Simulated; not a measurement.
**What a change does: single-point calculation on CoSi2**

System: CoSi2 (I4/mmm, 6 atoms in the cell).
Method of run A: DFT, PBEsol, plane waves, PAW, no spin polarisation.

The structure derives from an entry of the Crystallography Open Database. Text and figures count atoms from 1; the logs count them from 0 in places.

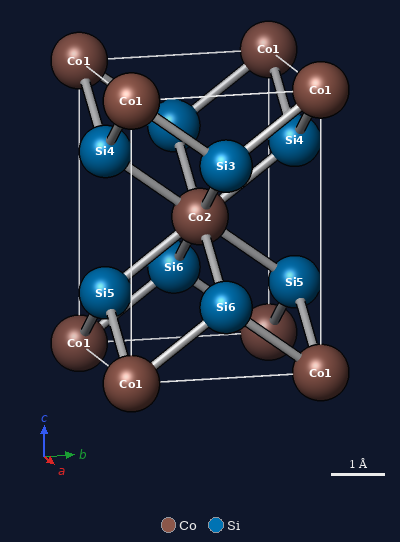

Fig. 1: The structure (ball-and-stick view of the cell of the calculation, seen slightly off an axis; atoms are numbered from 1 in the order of the input). Near neighbours in the crystal (not all of them lie inside the picture): Co has 8 Si at 2.31 Å; Si has 4 Co at 2.31 Å.

**The input, run A**
```yaml
crystal:
  lattice:
    - [2.6268953862, 2.6268953862, 0.0]
    - [-2.6268953862, 2.6268953862, 0.0]
    - [0.0, 0.0, 5.4718831702]
  atoms:
    - { symbol: Co, position: [0.0, 0.0, 0.0] }
    - { symbol: Co, position: [0.5, 0.5, 0.5] }
    - { symbol: Si, position: [0.0, 0.5, 0.75] }
    - { symbol: Si, position: [0.5, 0.0, 0.75] }
    - { symbol: Si, position: [0.5, 0.0, 0.25] }
    - { symbol: Si, position: [0.0, 0.5, 0.25] }
basis:
  ecutwfc: "550 eV"
kpoints:
  mp_grid: { grid: [10, 10, 8] }
hamiltonian:
  xc: pbesol
scf:
  occupations: { method: gaussian, width: 0.1 }
output:
  forces: true
  eigenvalues: true
  stress: true
```

Launched with:
```bash
dft run input.yaml --threads 1 --pin off --max-ram 2560MiB --backend cpu --events-out ev --progress --plain --runs-dir out
```

Hardware: 1 thread of AMD EPYC (Zen 3), 64 GiB of memory available, shared host.

**Output, shortened to warnings, some set-up lines, iterations and results (run A)**
```
Basis set: ecut = 550 eV, 2213 PW (Γ), exchange–correlation on 60×60×90 points (8 copies of the dense FFT grid, shifted against one another)
Symmetry: 32 space group operations
k-points: 105 of 800
Initial density: superposition of atomic densities (neutral atoms: chi_scale 0, normalization atom), corrected by the library's trained network
[...]
SCF iter   1: F=—  HF=-12675.444478 eV  |F-HF|=—  |Δ(HF+E_count)|=         —  Δρ=1.78e-2  dr2=1.61e-1  ethr=1.77e-3  ⟨swp⟩=6.2  Hψ=14446  notcnv=0  defer=5
SCF iter   2: F=—  HF=-12675.429086 eV  |F-HF|=—  |Δ(HF+E_count)|=   1.54e-2  Δρ=5.16e-3  dr2=1.90e-2  ethr=3.23e-4  ⟨swp⟩=2.0  Hψ=4558  notcnv=0  defer=130
SCF iter   3: F=—  HF=-12675.427717 eV  |F-HF|=—  |Δ(HF+E_count)|=   1.37e-3  Δρ=1.15e-3  dr2=1.85e-3  ethr=3.80e-5  ⟨swp⟩=1.3  Hψ=3284  notcnv=0  defer=130
SCF iter   4: F=—  HF=-12675.427814 eV  |F-HF|=—  |Δ(HF+E_count)|=   9.69e-5  Δρ=4.76e-4  dr2=2.46e-4  ethr=3.71e-6  ⟨swp⟩=2.0  Hψ=4394  notcnv=0  defer=130
SCF iter   5: F=—  HF=-12675.427834 eV  |F-HF|=—  |Δ(HF+E_count)|=   2.06e-5  Δρ=8.97e-5  dr2=7.37e-6  ethr=4.92e-7  ⟨swp⟩=2.5  Hψ=4907  notcnv=0  defer=130
SCF iter   6: F=—  HF=-12675.427883 eV  |F-HF|=—  |Δ(HF+E_count)|=   4.90e-5  Δρ=1.66e-4  dr2=1.16e-5  ethr=1.47e-8  ⟨swp⟩=2.0  Hψ=5754  notcnv=0  defer=130
SCF iter   7: F=—  HF=-12675.427882 eV  |F-HF|=—  |Δ(HF+E_count)|=   1.07e-6  Δρ=1.02e-5  dr2=6.71e-8  ethr=2.00e-10  ⟨swp⟩=8.7  Hψ=16509  notcnv=0
SCF iter   8: F=-12675.427882 eV  HF=-12675.427882 eV  |F-HF|=2.35e-8  |Δ(HF+E_count)|=   2.51e-8  Δρ=8.08e-6  dr2=3.54e-8  ethr=1.34e-10  ⟨swp⟩=4.7  Hψ=12685  notcnv=0
SCF 1 converged in 8 iterations: F = -12675.427882 eV  dr2 = 3.54e-8
SCF converged after 8 iterations
Free energy (F): -12675.427882 eV
Harris-Foulkes:  -12675.427882 eV  (|F-HF|=2.35e-8)
Internal energy: -12675.419081 eV  (E = F + TS)
E sigma→0 (E₀):  -12675.423482 eV
Entropy (-TS):   -0.008801 eV (-1.467 meV/atom)
Fermi energy:    13.053649 eV
--- Per-component energies (eV) ---
  E_band       = -559.027865
  E_kinetic    = 1098.211560
  E_local      = -8154.603874  (includes V_loc(G=0)·N_el)
  E_nonlocal   = 1007.470706
  E_hartree    = 3546.060106
  E_xc         = -545.231331
  E_vxc        = -611.211397  (∫ρ·V_xc dr)
  E_paw        = -4963.586921  (= ΣΔE_a)
  E_vpaw       = -990.993360  (= ΣTr[D̂ρ^β])
  E_aug_tail   = 0.000076  (compensation charges beyond the density's cutoff)
  E_ewald      = -4664.242484
  E_core_change = 0.503081  (= ΣΔE_core)
  E_smearing   = -0.008801  (= −TS)
  E_closure    = 0.000000  (closes the sum)
  Σ components = -12675.427882   (vs F -12675.427882, Δ=0.00e0)
--- Forces (eV/Å), atoms counted from 1 ---
  atom   1  Co    -0.00000000     0.00000000     0.00000000
  atom   2  Co     0.00000000     0.00000000    -0.00000000
  atom   3  Si     0.00000000     0.00000000    -0.00000000
  atom   4  Si     0.00000000     0.00000000    -0.00000000
  atom   5  Si     0.00000000     0.00000000    -0.00000000
  atom   6  Si     0.00000000     0.00000000    -0.00000000
  max |Σ_I F_I| component: 9.71e-17 eV/Å
--- Stress (GPa, compression-positive) ---
        0.001143      -0.000000       0.000000
       -0.000000       0.001143       0.000000
        0.000000       0.000000      -3.998058
  P = ⅓ Tr σ = -1.3319 GPa (-13.319 kbar)
```

The input of run B differs as follows (lines with − go, lines with + come):
```diff
-    - [2.6268953862, 2.6268953862, 0.0]
-    - [-2.6268953862, 2.6268953862, 0.0]
-    - [0.0, 0.0, 5.4718831702]
+    - [2.6562539661, 2.6562539661, 0.0]
+    - [-2.6562539661, 2.6562539661, 0.0]
+    - [0.0, 0.0, 5.3125079322]
-  ecutwfc: "550 eV"
+  ecutwfc: 420
```

How does run B compare with run A?

With the same functional and potentials, run B lies 3.6 meV per atom lower (other lines of the input change too). The pressure goes from −1.33 to −0.04 GPa. The volume per atom goes from 12.59 to 12.49 Å³. The SCF takes 7 iterations against 8. The plane waves at Γ go from 2213 to 1465. On the same kind of shared host run B took about 0.52 times as long.

**Output, shortened to warnings, some set-up lines, iterations and results (run B)**
```
Basis set: ecut = 420 eV, 1465 PW (Γ), exchange–correlation on 54×54×72 points (8 copies of the dense FFT grid, shifted against one another)
Symmetry: 32 space group operations
k-points: 105 of 800
Initial density: superposition of atomic densities (neutral atoms: chi_scale 0, normalization atom), corrected by the library's trained network
[...]
SCF iter   1: F=—  HF=-12675.467158 eV  |F-HF|=—  |Δ(HF+E_count)|=         —  Δρ=1.82e-2  dr2=1.74e-1  ethr=1.77e-3  ⟨swp⟩=6.0  Hψ=14347  notcnv=0  defer=7
SCF iter   2: F=—  HF=-12675.451028 eV  |F-HF|=—  |Δ(HF+E_count)|=   1.61e-2  Δρ=5.32e-3  dr2=2.09e-2  ethr=3.48e-4  ⟨swp⟩=2.0  Hψ=4552  notcnv=0  defer=119
SCF iter   3: F=—  HF=-12675.449503 eV  |F-HF|=—  |Δ(HF+E_count)|=   1.53e-3  Δρ=1.18e-3  dr2=1.86e-3  ethr=4.19e-5  ⟨swp⟩=1.3  Hψ=3272  notcnv=0  defer=119
SCF iter   4: F=—  HF=-12675.449605 eV  |F-HF|=—  |Δ(HF+E_count)|=   1.02e-4  Δρ=4.40e-4  dr2=2.15e-4  ethr=3.72e-6  ⟨swp⟩=2.1  Hψ=4455  notcnv=0  defer=119
SCF iter   5: F=—  HF=-12675.449621 eV  |F-HF|=—  |Δ(HF+E_count)|=   1.68e-5  Δρ=9.57e-5  dr2=8.26e-6  ethr=4.30e-7  ⟨swp⟩=2.4  Hψ=4589  notcnv=0  defer=119
SCF iter   6: F=—  HF=-12675.449634 eV  |F-HF|=—  |Δ(HF+E_count)|=   1.24e-5  Δρ=1.63e-4  dr2=1.10e-5  ethr=1.65e-8  ⟨swp⟩=2.0  Hψ=5750  notcnv=0  defer=119
SCF iter   7: F=-12675.449632 eV  HF=-12675.449633 eV  |F-HF|=6.47e-8  |Δ(HF+E_count)|=   1.15e-6  Δρ=9.99e-6  dr2=5.14e-8  ethr=2.00e-10  ⟨swp⟩=8.7  Hψ=16442  notcnv=0
SCF 1 converged in 7 iterations: F = -12675.449632 eV  dr2 = 5.14e-8
SCF converged after 7 iterations
Free energy (F): -12675.449632 eV
Harris-Foulkes:  -12675.449633 eV  (|F-HF|=6.47e-8)
Internal energy: -12675.440896 eV  (E = F + TS)
E sigma→0 (E₀):  -12675.445264 eV
Entropy (-TS):   -0.008737 eV (-1.456 meV/atom)
Fermi energy:    13.168328 eV
--- Per-component energies (eV) ---
  E_band       = -553.884303
  E_kinetic    = 1099.468739
  E_local      = -8139.310562  (includes V_loc(G=0)·N_el)
  E_nonlocal   = 1007.557813
  E_hartree    = 3540.748246
  E_xc         = -545.713877
  E_vxc        = -611.845949  (∫ρ·V_xc dr)
  E_paw        = -4963.759966  (= ΣΔE_a)
  E_vpaw       = -991.251602  (= ΣTr[D̂ρ^β])
  E_aug_tail   = 0.000148  (compensation charges beyond the density's cutoff)
  E_ewald      = -4674.934519
  E_core_change = 0.503081  (= ΣΔE_core)
  E_smearing   = -0.008737  (= −TS)
  E_closure    = -0.000000  (closes the sum)
  Σ components = -12675.449632   (vs F -12675.449632, Δ=0.00e0)
--- Forces (eV/Å), atoms counted from 1 ---
  atom   1  Co    -0.00000000    -0.00000000     0.00000000
  atom   2  Co     0.00000000    -0.00000000     0.00000000
  atom   3  Si    -0.00000000    -0.00000000     0.00000000
  atom   4  Si    -0.00000000     0.00000000     0.00000000
  atom   5  Si    -0.00000000    -0.00000000    -0.00000000
  atom   6  Si    -0.00000000     0.00000000    -0.00000000
  max |Σ_I F_I| component: 5.55e-17 eV/Å
--- Stress (GPa, compression-positive) ---
       -0.135328       0.000000       0.000000
        0.000000      -0.135328       0.000000
        0.000000       0.000000       0.163587
  P = ⅓ Tr σ = -0.0357 GPa (-0.357 kbar)
```

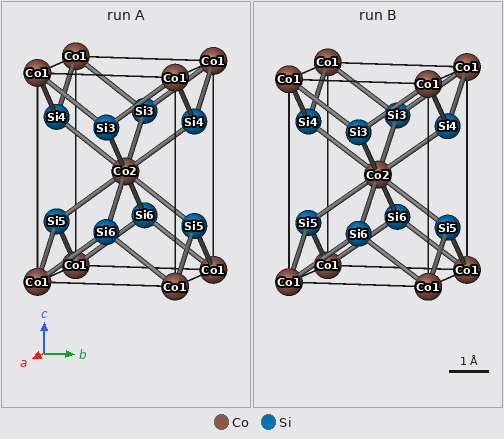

Fig. 2: The two input geometries at one scale (ball-and-stick view of the cell of the calculation, seen slightly off an axis). No atom moves by more than 0.005 Å relative to the cell. The volume changes by −0.7 %, with a = b 3.715 → 3.757 Å (+1.1 %), c 5.472 → 5.313 Å (−2.9 %). Among the contacts that change: Co1–Si3 2.307 → 2.300 Å.

**The two runs side by side**

| quantity | run A | run B |
| --- | --- | --- |
| outcome | converged | converged |
| free energy per atom (eV) | −2112.5713 | −2112.5749 |
| energy per atom, smearing taken to zero (eV) | −2112.5706 | −2112.5742 |
| gap on the mesh (eV) | 0.00 | 0.00 |
| pressure (GPa) | −1.33 | −0.04 |
| volume per atom (Å³) | 12.59 | 12.49 |
| largest force (eV/Å) | 0.000 | 0.000 |
| SCF iterations | 8 | 7 |
| irreducible k-points | 105 | 105 |
| plane waves at Γ | 2213 | 1465 |
| wall time (shared host) | 48 s | 25 s |

For both runs: The run has no spin polarisation, so a magnetic state may lie lower.
